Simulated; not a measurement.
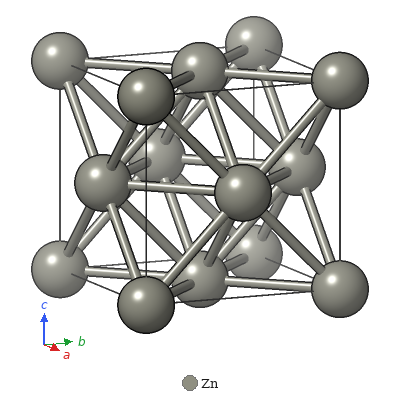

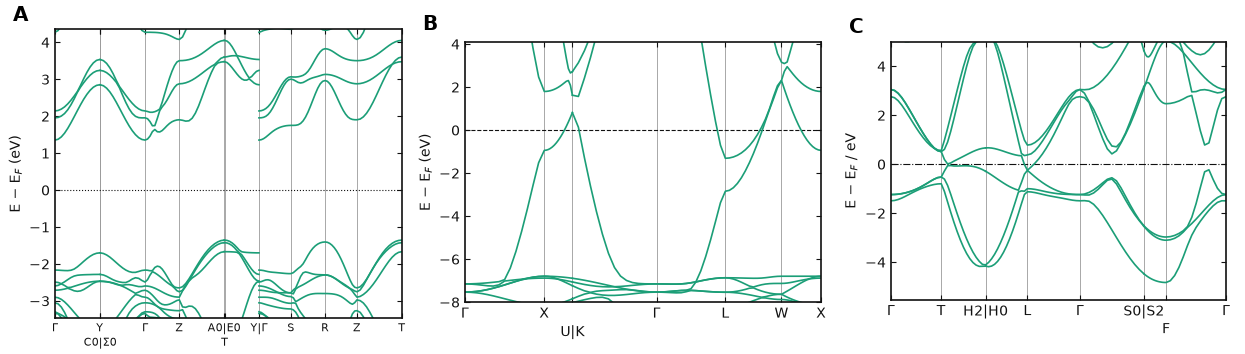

The first picture shows a structure, the second three computed band structures of different materials (energies from the Fermi level, put mid-gap where there is a gap). The structure was calculated with DFT PBE, scalar-relativistic, plane waves, PAW, no spin polarisation.

Question: Which plot belongs to the structure shown?

Answer: B. The structure is Zn, space group Fm-3m, 1 atom in the cell, and the calculation gives a metal. The others: A is RbNbO₃, space group Amm2, 5 atoms in the cell (PBE, gap 2.7 eV); C is Bi, space group R-3m, 2 atoms in the cell (PBE+D3(BJ), metal).

Cost: 3 timed runs behind this needed 5.6 s to 1.8 min of wall time each, on one thread of Intel Xeon 6975P-C (Granite Rapids) or Intel Xeon Platinum 8488C (Sapphire Rapids). The hosts were shared, and the program was a development build.
